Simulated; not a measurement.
Given this structure:

```yaml
crystal:
  lattice:
    - [3.86318, 0.00000, 0.00000]
    - [0.00000, 3.86318, 0.00000]
    - [0.00000, 0.00000, 3.86318]
  atoms:
    - { symbol: Ti, position: [0.00000, 0.00000, 0.00000] }
    - { symbol: Ti, position: [0.00000, 0.50000, 0.50000] }
    - { symbol: Ti, position: [0.50000, 0.00000, 0.50000] }
    - { symbol: Ti, position: [0.50000, 0.50000, 0.00000] }
```

**What crystal do these data define?**

The element is titanium. It belongs to space group Fm-3m (No. 225) and has a face-centred cubic lattice. Type of structure: face-centred cubic (Cu type). The cell holds four atoms. Ti is linked to twelve Ti in a cuboctahedral arrangement at 2.73 Å. The bonds build a three-dimensional framework.

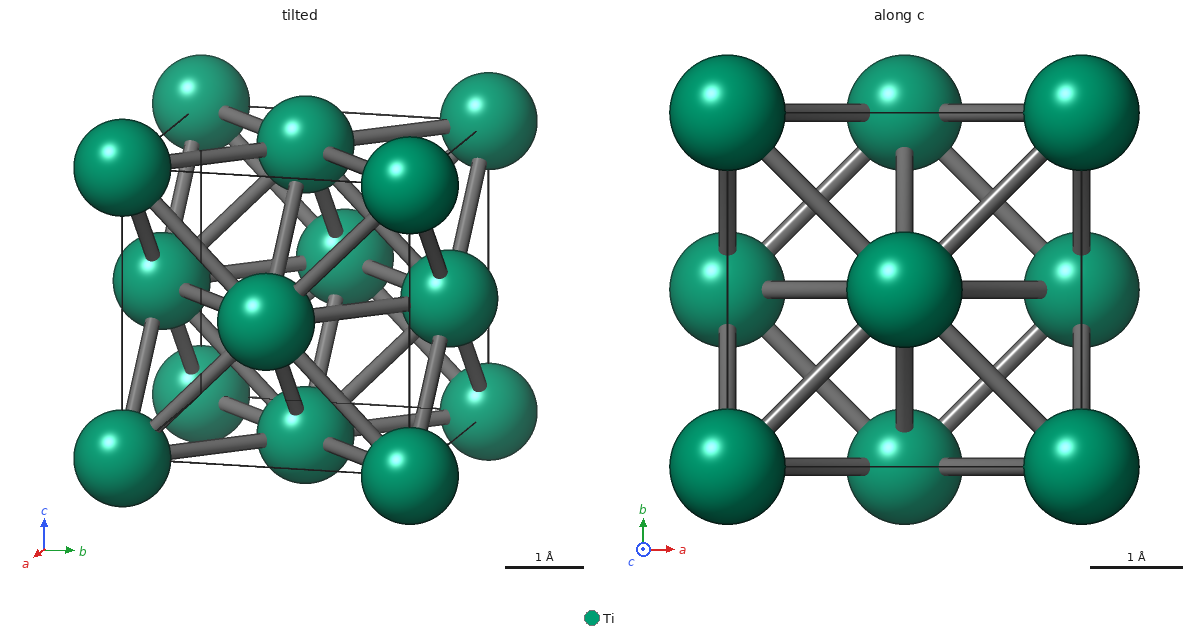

Structure drawing (ball-and-stick), viewed slightly off an axis and along the c axis. The lines enclose the conventional unit cell; boundary atoms appear with their images.

The structure comes from a structure as deposited in the Crystallography Open Database. The cell was then strained or its atoms displaced on purpose. It was run through an electronic-structure code as a DFT input.

At this level of theory the cell isn't at rest (compressed, at 22 GPa), so its distances can differ from those at equilibrium, the more so the softer the solid.

The PBEsol elastic-constant run behind this took 1.8 min of wall time on one thread of AMD EPYC 7R43 (Zen 3), with a peak memory of 0.56 GiB. The command was `dft run input.yaml --threads 1 --pin off --max-ram 3072MiB --backend cpu --events-out ev --progress --plain --runs-dir out`. The host was shared with other jobs. The program was a development build.
